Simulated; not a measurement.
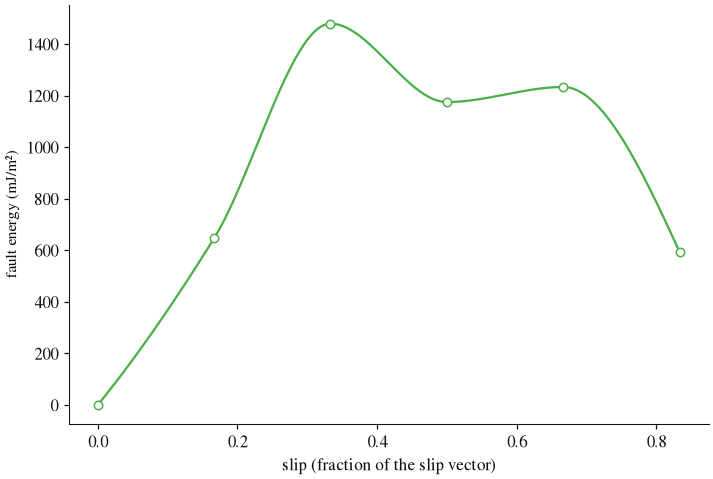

The plot gives the computed fault energy against slip.

Calculation: rigid slide of a crystal across a plane by tilting cell vector c, one fault a cell, unrelaxed, by plane-wave density functional theory with PAW datasets, free energies less that of the undisturbed cell; scalar-relativistic. Level: PBE, no spin polarisation.

### For which of these solids was it computed?
A. Sn, Fd-3m (No. 227), 36.9 Å³/atom
B. ZrS₂, P-3m1 (No. 164), 22.3 Å³/atom
C. Ge, Fd-3m (No. 227), 23.9 Å³/atom

C, Ge: fault energy from 0.0 mJ/m² to 1479.2 mJ/m². The others give: ZrS₂, fault energy from 0.0 mJ/m² to 188.9 mJ/m²; Sn, fault energy from 0.0 mJ/m² to 828.6 mJ/m².

For ZrS₂, limits of the calculation: odd k mesh can miss points on the zone edge; reference crystal is not relaxed.

Run times: 24 of the runs behind this (PBE single point; inputs of 6 atoms) needed 14 s to 3.6 min of wall time each (median 50 s), on 2 threads of Intel Xeon at 2.5 GHz (Skylake/Cascade Lake). The hosts were shared, so the times are rough. The program was a development build.
